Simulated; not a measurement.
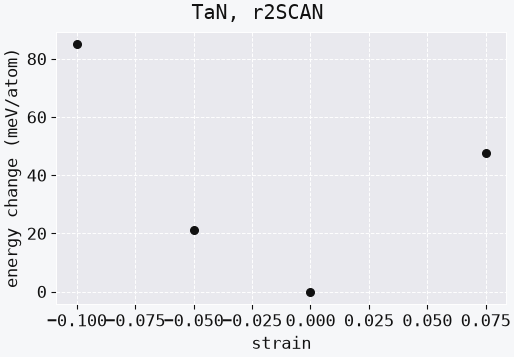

Plotted: energy change against strain for TaN, space group P-6m2 (No. 187).

The given structure:
```xyz
2
Lattice="2.9362 0.0000 0.0000 -1.4681 2.5428 0.0000 0.0000 0.0000 2.8846" Properties=species:S:1:pos:R:3 pbc="T T T"
Ta    0.0000    1.6952    1.4423
N     0.0000    0.0000    0.0000
```

Method: homogeneous strain of a crystal along one Voigt pattern with engineering shear, fractional coordinates fixed, by plane-wave density functional theory with PAW datasets, free energies less that of the undisturbed cell; scalar-relativistic. Level: r2SCAN, no spin polarisation.

```csv
setting,value
wave cutoff,500 eV
k mesh,24×24×20
occupations,Gaussian
smearing width,0.15 eV
k shift,"(0, 0, 0) (mesh steps)"
start,relaxed
strain pattern,"(0, 0, 0, 0, 1, 0) (xx yy zz yz xz xy with engineering shear)"
```

The point at strain 0.025 is left out of the plot. What does the calculation give there?

```
strain  energy change (meV/atom)
 0.025                      5.27
```

Cost: 5 of the runs behind this (r2SCAN single point; inputs of 2 atoms) needed 26 s to 3.2 min of wall time each (median 2.4 min), on 1 to 2 threads of Intel Xeon Platinum 8259CL (Skylake/Cascade Lake). The hosts were shared, and the program was a development build.
